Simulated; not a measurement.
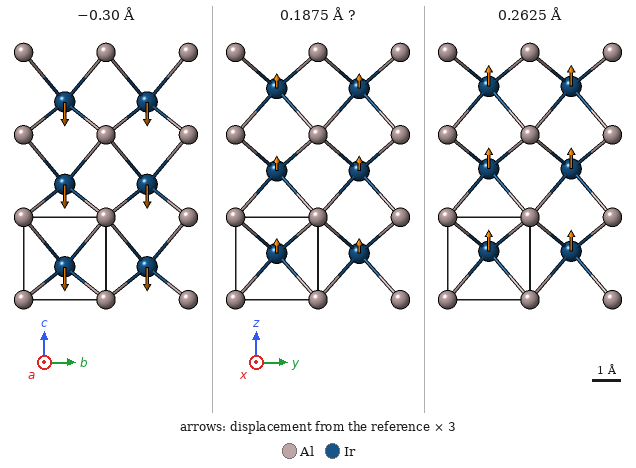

A scan of a crystal of AlIr (Pm-3m): the whole Ir sublattice is shifted rigidly, along Cartesian [0 0 1], all else fixed. The picture is a ball-and-stick view of the cell of the calculation, repeated 3 × 2 × 3 with one cell outlined, seen along the a axis. Orange arrows: displacements from the reference.

The calculation used DFT PBEsol, scalar-relativistic, plane waves, PAW. (plane-wave cutoff 420 eV; k-point mesh 16 × 16 × 16; occupations gaussian; smearing width 0.15 eV; no spin polarisation). Energies (free energies at the smearing named) are counted from the cell as listed in its source, which wasn't relaxed.

| displacement (Å) | energy change (meV/cell) |
| --- | --- |
| −0.3000 | 330 |
| −0.1500 | 82 |
| 0.0000 | 0 |
| 0.0375 | 5 |
| 0.0750 | 20 |
| 0.1125 | 46 |
| 0.1875 | ? |
| 0.2250 | 185 |
| 0.2625 | 252 |

Question: One row is withheld. What is its energy?

Answer: A straight line between the two neighbours gives 139 meV/cell. A cubic through the four nearest rows (0.0750, 0.1125, 0.2250, 0.2625) gives, with Lagrange weights, (−0.2000)(20) + (0.5000)(46) + (1.0000)(185) + (−0.3000)(252) = 128 meV/cell. The calculation gives 128 meV/cell, so the cubic is right to the digits shown and the straight line 11 meV/cell too high, as the curve bends upwards here.

The whole profile:

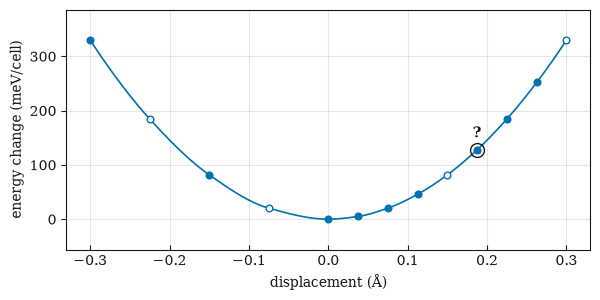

Timing: 9 of the runs behind this (PBEsol single point; inputs of 2 atoms) took 3.9 to 18 s of wall time each (median 13 s), on one thread (processor not recorded). The program was a development build.
